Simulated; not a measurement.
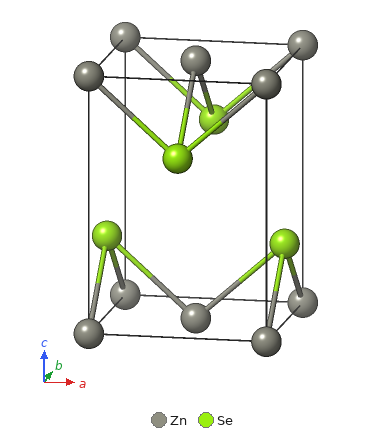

A ball-and-stick rendering, viewed slightly off an axis. The conventional unit cell is outlined; an atom on or near a face, edge or corner is repeated at each equivalent position.

ZnSe, space group P4/nmm (No. 129), a = 4.21 Å, b = 4.21 Å, c = 6.13 Å, α = 90.00°, β = 90.00°, γ = 90.00°.

Results below were computed with DFT PBE, scalar-relativistic, plane waves, PAW; the settings were a cutoff energy of 420 eV, 8×8×6 k-mesh, Gaussian smearing of 0.02 eV, no spin polarisation.

> Does it come out as a metal, or with a gap?

A semiconductor at this level, with a gap of 0.71 eV on the k-mesh (the true edges may lie between mesh points, so the gap can be somewhat smaller).

> State the hydrostatic pressure.

The computed pressure is -8.7 GPa (stretched: it would shrink). The stress isn't hydrostatic: its largest component is 13.8 GPa in size.

The initial geometry was a structure listed in the Materials Project. The cell was then strained or its atoms displaced on purpose. It was run through an electronic-structure code as a DFT input.

At this level of theory the cell isn't at rest (stretched, at -9 GPa and forces up to 2.6 eV/Å), so its distances can differ from those at equilibrium, the more so the softer the solid.

Time and hardware: the PBE single point behind this (4 atoms in its input) took 36 s (wall time) on one thread (processor not recorded). Launch command: `dft run input.yaml --threads 1 --pin off --max-ram 1331MiB --backend cpu --events-out ev --progress --plain --runs-dir out`. The program was a development build.
